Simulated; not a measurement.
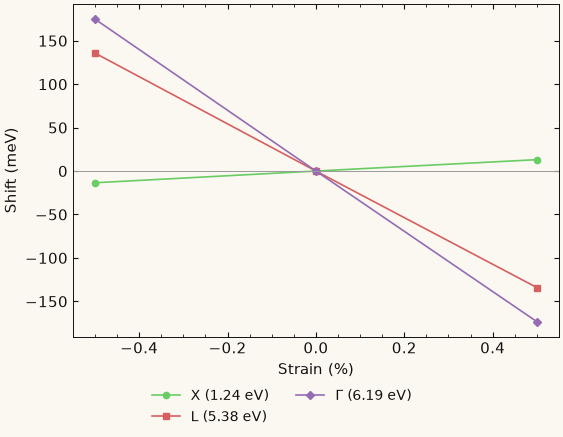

Shifts of the lowest conduction level at the points named, against the centre of the valence top at Γ (unstrained energies in the legend).

System: zincblende SiC, space group F-43m, 2 atoms in the primitive cell, in a cell relaxed beforehand; cubic a = 4.357 Å. Here all lengths are changed by ±0.5 %, and the atoms are carried along without relaxing. Method: PBEsol, all-electron LAPW, no spin polarisation, no spin-orbit coupling, 10×10×10 k mesh.

**How fast does each conduction level move?**

For each 1 % of strain: +27 meV at X, −270 meV at L and −348 meV at Γ. Over dlnV = 3 % that gives deformation potentials of +0.9 eV at X, −9.0 eV at L and −11.6 eV at Γ, against the valence top.

LDA, GGA and most meta-GGA functionals understate gaps.

Cost: 3 timed runs behind this (inputs of 2 atoms) took 6.1 to 6.8 s of wall time each, on one thread of Intel Xeon Platinum 8488C (Sapphire Rapids). The hosts were shared with other jobs. The program was a development build.
